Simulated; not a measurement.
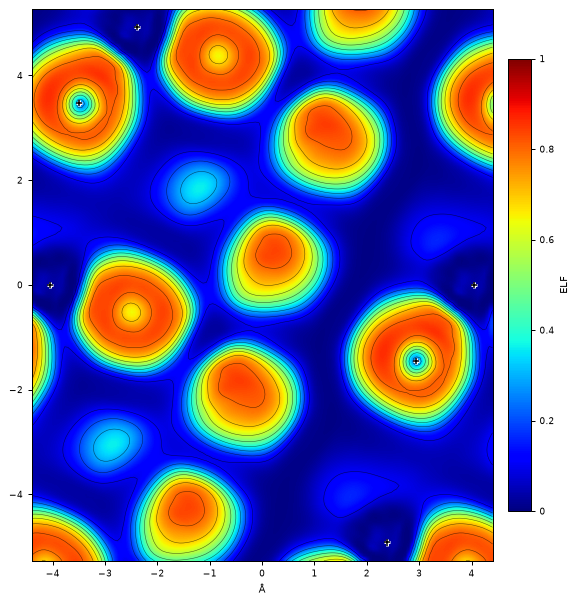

The ELF on a plane through atoms (crosses mark nuclei in the plane).

Method: Kohn-Sham DFT of a periodic cell, PBE, built-in PAW.

Candidates:
A. Nb2O5, a = 12.98 Å, b = 3.85 Å, c = 4.03 Å, α = 90.00°, β = 90.65°, γ = 90.00°. Space group C2/m; a structure from a database of computed crystals, not necessarily the ambient phase.
B. Al2O3, a = 3.00 Å, b = 3.00 Å, c = 7.53 Å, α = 90.00°, β = 90.00°, γ = 120.00°. Space group P-3m1; a structure from a database of computed crystals, not necessarily the ambient phase.
C. HfO2, a = 5.08 Å, b = 5.16 Å, c = 4.89 Å, α = 90.00°, β = 90.00°, γ = 90.00°. Space group P2₁2₁2; a structure from a database of computed crystals, not necessarily the ambient phase; computed pressure about 10 GPa in this cell.

Which system is this?

Candidate B: Al2O3 on the (111) plane of the conventional cell, which holds Al and O. Al–O (1.83 Å): the ELF peaks at about 0.85 in the valence shell of O, 0.7 Å from its nucleus, and is about 0.85 at the midpoint.

Wall time of the runs: PBE cell relaxation (2 runs, 5 to 7 atoms), 6.6 to 48 s each on 2 to 4 threads; PBE band structure (12 atoms), 97 s on 4 threads. They ran on Arm Neoverse V1. Each time covers all that its run computed. The hosts were shared, and the program was a development build.
